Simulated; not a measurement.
Al₃GaN₄

```
CELL_PARAMETERS angstrom
4.48406 0.00000 0.00000
0.00000 4.48406 0.00000
0.00000 0.00000 4.48406
ATOMIC_POSITIONS crystal
Al 0.50000 0.50000 0.00000
Al 0.50000 0.00000 0.50000
Al 0.00000 0.50000 0.50000
Ga 0.00000 0.00000 0.00000
N 0.74471 0.74471 0.25529
N 0.74471 0.25529 0.74471
N 0.25529 0.74471 0.74471
N 0.25529 0.25529 0.25529
```

Space group P-43m; a cell that goes back to a database of computed crystals (as listed there, or changed since), not necessarily the ambient phase; computed pressure about −9 GPa in this cell.

Method: DFT PBEsol, scalar-relativistic, plane waves, PAW.

In a PAW calculation such maps are meaningful between the atoms, not at the nuclei.

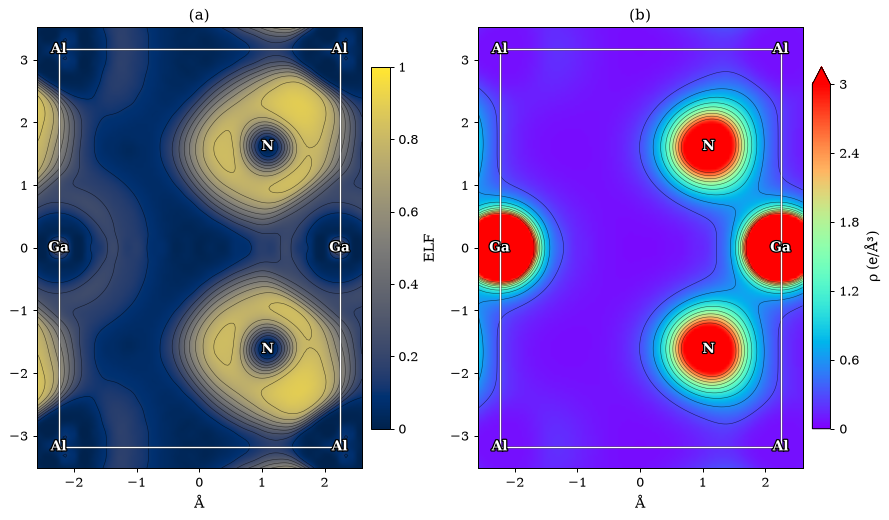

Figure 1. (a) electron localisation function; (b) valence electron density on the (110) plane of the conventional cell.

Q: What do the fields say about this system?

A:
- The section cuts through Al, Ga and N sites.
- Al–N (1.93 Å): ρ is about 0.65 e/Å³ halfway; the ELF peaks at about 0.90 between the atoms, as expected for a polar covalent bond.
- Ga–N (1.98 Å): the density is about 0.69 e/Å³ at the midpoint; the ELF peaks at about 0.85 in the valence shell of N, 0.7 Å from its nucleus, and is about 0.45 at the midpoint.
- Between the atoms the lowest density in this plane is 0.04 e/Å³.

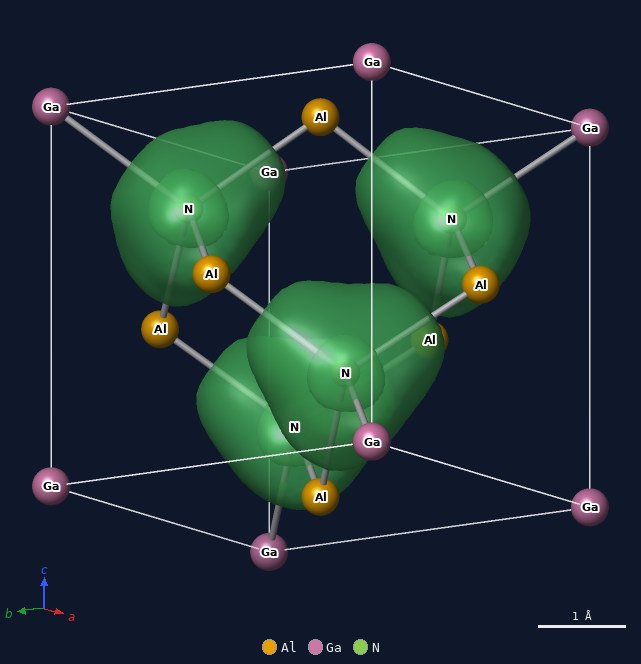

Figure 2. Isosurface of the electron localisation function at 0.7 (green), seen at an oblique angle. Only the valence region is drawn (cores and ρ < 0.01 e/Å³ removed). Sticks mark near contacts.

Q: Describe the localisation domains.

A: At this value the surface marks out four regions on N in which the atom's valence shell and bonds are merged, counted in one cell of 8 atoms. Any copies at cell faces, edges or corners count once.

Q: Does the calculation make it a metal, or give it a gap?

A: It is gapped, with a Kohn–Sham gap of 3.0 eV on the k-point mesh (the band edges may lie off the mesh, which would make the gap smaller).

The PBEsol single point behind this (8 atoms in its input) needed 8.8 s of wall time on 2 threads of Arm Neoverse N1, with a peak memory of 0.37 GiB. Command: `dft run input.yaml --threads 2 --pin off --max-ram 4096MiB --backend cpu --events-out ev --progress --plain --runs-dir out`. The host was shared, and the program was a development build.
